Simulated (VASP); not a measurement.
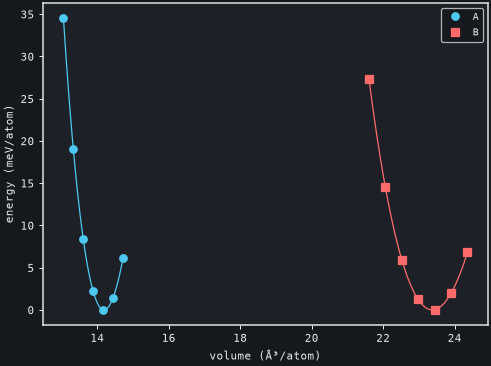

The figure compares two calculations of the energy against volume, each curve from its own zero. The first is for CaS, space group Fm-3m (No. 225).

The cell holds 2 atoms.

How it was computed, with VASP 6.6.1: plane-wave DFT, no spin polarisation; energies at scaled volumes of the given cell, shape and fractions fixed, counted from the fit's minimum, third-order Birch-Murnaghan fit. Level: PBE.

```csv
setting,value
k mesh,8×8×8
occupations,Fermi–Dirac
smearing width,0.05 eV
potentials,"VASP PAW PBE potentials, recommended"
wave cutoff,520 eV
```

In the second, S is replaced by O on all its sites, which gives CaO in the same structure. The second calculation uses k mesh 10×10×10.

Q: Which of A and B is the second calculation, and what did the change do?

A: A. The equilibrium volume falls from 23.38 to 14.19 Å³/atom (−39 %) and the bulk modulus rises from 56.9 to 105.1 GPa (+85 %).

V0 and the bulk modulus come from third-order Birch–Murnaghan fits.

Wall-clock times with 2 atoms in the input: PBE single point (2 runs), 12 to 19 s each; PBE equation of state (14 runs), 14 s to 2.3 min each. They ran on one MPI rank of Intel Xeon Platinum 8488C (Sapphire Rapids) or Intel Xeon Platinum 8559C (Emerald Rapids). This isn't a like-for-like benchmark. The hosts were shared with other jobs.
